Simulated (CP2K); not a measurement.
# Energy of TiB₂ along an even scaling of the cell

System: TiB₂ (P6/mmm, 3 atoms in the cell).
Method: Kohn-Sham DFT of a periodic cell, PBEsol, GTH-PBE with UZH-TZVP basis, no spin polarisation (CP2K 2026.2).

The 6 runs differ only in the geometry, by an even scaling of the cell at fixed fractional positions. The structure derives from an entry of the Crystallography Open Database.

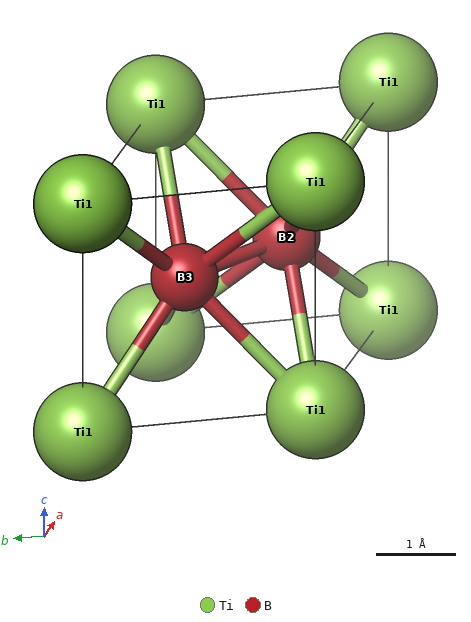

Figure 1. The structure of run 4 (ball-and-stick view of the cell of the calculation, seen at an oblique angle; atoms are numbered from 1 in the order of the input). An atom can appear more than once, as a periodic image.

## Input of run 4
```
&GLOBAL
  PROJECT tib2_eos
  RUN_TYPE ENERGY_FORCE
  PRINT_LEVEL LOW
&END GLOBAL
&FORCE_EVAL
  METHOD QS
  STRESS_TENSOR ANALYTICAL
  &DFT
    BASIS_SET_FILE_NAME BASIS_MOLOPT_UZH
    POTENTIAL_FILE_NAME POTENTIAL_UZH
    WFN_RESTART_FILE_NAME previous-RESTART.kp
    &MGRID
      CUTOFF 450
      REL_CUTOFF 60
      NGRIDS 5
    &END MGRID
    &QS
      METHOD GPW
      EPS_DEFAULT 1.0E-10
    &END QS
    &KPOINTS
      SCHEME MONKHORST-PACK 10 10 8
      GAMMA_CENTERED T
      SYMMETRY T
      SYMMETRY_BACKEND SPGLIB
    &END KPOINTS
    &SCF
      SCF_GUESS RESTART
      EPS_SCF 1.0E-6
      MAX_SCF 100
      ADDED_MOS 15
      CHOLESKY OFF
      EPS_EIGVAL 1.0E-7
      &DIAGONALIZATION ON
        ALGORITHM STANDARD
      &END DIAGONALIZATION
      &MIXING ON
        METHOD BROYDEN_MIXING
        ALPHA 0.4
        BETA 1.5
        NBUFFER 8
      &END MIXING
      &SMEAR ON
        METHOD FERMI_DIRAC
        ELECTRONIC_TEMPERATURE [K] 580.226
      &END SMEAR
    &END SCF
    &XC
      &XC_FUNCTIONAL
        &GGA_X_PBE_SOL
        &END GGA_X_PBE_SOL
        &GGA_C_PBE_SOL
        &END GGA_C_PBE_SOL
      &END XC_FUNCTIONAL
    &END XC
    &PRINT
      &KPOINTS ON
      &END KPOINTS
      &MULLIKEN ON
      &END MULLIKEN
      &MO ON
        ENERGIES T
        OCCUPATION_NUMBERS T
        &EACH
          QS_SCF 0
        &END EACH
        ADD_LAST NUMERIC
      &END MO
    &END PRINT
  &END DFT
  &SUBSYS
    &CELL
      A 3.0492615118 0.0000000000 0.0000000000
      B -1.5246307559 2.6407379320 0.0000000000
      C 0.0000000000 0.0000000000 3.2497807555
      PERIODIC XYZ
    &END CELL
    &COORD
      SCALED
      Ti  0.0000000000 0.0000000000 0.0000000000
      B   0.6666666667 0.3333333333 0.5000000000
      B   0.3333333333 0.6666666667 0.5000000000
    &END COORD
    &KIND Ti
      BASIS_SET TZVP-MOLOPT-PBE-GTH-q12
      POTENTIAL GTH-PBE-q12
    &END KIND
    &KIND B
      BASIS_SET TZVP-MOLOPT-PBE-GTH-q3
      POTENTIAL GTH-PBE-q3
    &END KIND
    &PRINT
      &ATOMIC_COORDINATES ON
      &END ATOMIC_COORDINATES
      &CELL ON
      &END CELL
    &END PRINT
  &END SUBSYS
  &PRINT
    &FORCES ON
    &END FORCES
    &STRESS_TENSOR ON
    &END STRESS_TENSOR
  &END PRINT
&END FORCE_EVAL
```

Command:
```bash
OMP_NUM_THREADS=1 cp2k.psmp -i tib2_eos.inp -o tib2_eos.out
```

Lattice vectors (Å) and fractional positions of run 4:
```
   3.049262    0.000000    0.000000
  -1.524631    2.640738    0.000000
   0.000000    0.000000    3.249781
Ti  0.000000  0.000000  0.000000
B   0.666667  0.333333  0.500000
B   0.333333  0.666667  0.500000
```

Run 2 differs from it as follows:
```diff
-      A 3.0492615118 0.0000000000 0.0000000000
-      B -1.5246307559 2.6407379320 0.0000000000
-      C 0.0000000000 0.0000000000 3.2497807555
+      A 2.9882598462 0.0000000000 0.0000000000
+      B -1.4941299231 2.5879089399 0.0000000000
+      C 0.0000000000 0.0000000000 3.1847676243
```

## Results, with one run withheld

```tsv
run	volume per atom (Å³)	free energy per atom, from the lowest run given (meV)	pressure (GPa)
1	8.039	15.27	13.40
2	8.210	?	?
3	8.381	0.00	1.26
4	8.723	8.28	−8.70
5	8.894	19.89	−13.00
6	9.065	35.86	−16.90
```

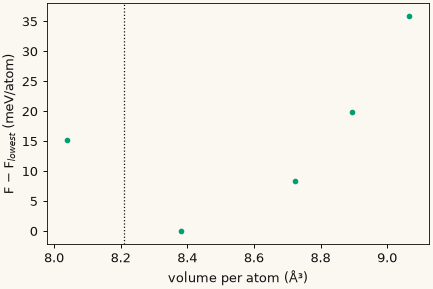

Figure 2. Free energy per atom of the runs given; the dotted line marks run 2.

Estimate the energy of run 2 from the others.

A cubic polynomial in V^(−2/3) (the Birch–Murnaghan form), fitted to the 5 runs given, misses them by under 0.01 meV per atom. With x = V^(−2/3) − 0.23810 Å⁻², it reads F = 3.1202 − 1875.5 x + 2.6842e+05 x² − 49244 x³ (meV per atom). At run 2 it gives 4.39 meV per atom, and the run itself gives 4.40. The slope of the fit gives a pressure −dF/dV of 7.05 GPa there, and the run prints 7.03 GPa. The fit has its minimum at 8.421 Å³ per atom, where V d²F/dV² gives 264 GPa. Cell shape and fractional positions are held, so this is the stiffness under even scaling; the relaxed bulk modulus wasn't computed.

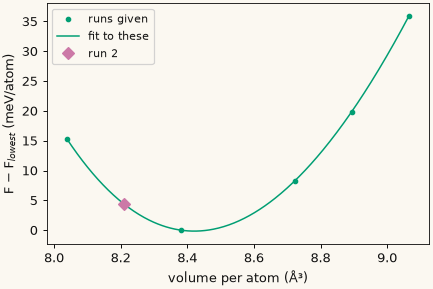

Figure 3. The fit and the withheld run.

## Some lines of the output (run 2)
```
[...]
                        Smear method:                                FERMI_DIRAC
  Step     Update method      Time    Convergence         Total energy    Change
  Fermi energy:                                                 0.47257015161875
  Total energy:                                               -63.75001665359503
  Total energy (extrapolated to T->0):                        -63.74990342611554
 MO| E(Fermi):            0.472570 a.u.         12.859288 eV
 MO| Band gap:            0.210856 a.u.          5.737691 eV
 MO| Band gap:            0.173434 a.u.          4.719370 eV
 MO| Band gap:            0.216356 a.u.          5.887341 eV
 MO| Band gap:            0.204692 a.u.          5.569953 eV
 MO| Band gap:            0.173723 a.u.          4.727241 eV
 MO| Band gap:            0.213357 a.u.          5.805739 eV
 MO| Band gap:            0.194311 a.u.          5.287481 eV
 MO| Band gap:            0.163872 a.u.          4.459189 eV
```

Run times: 6 timed runs behind this (PBEsol single point; inputs of 3 atoms) needed 2.8 to 4.1 min of wall time each (median 3.7 min), on one thread of Intel Xeon Platinum 8259CL (Skylake/Cascade Lake). The hosts were shared with other jobs.
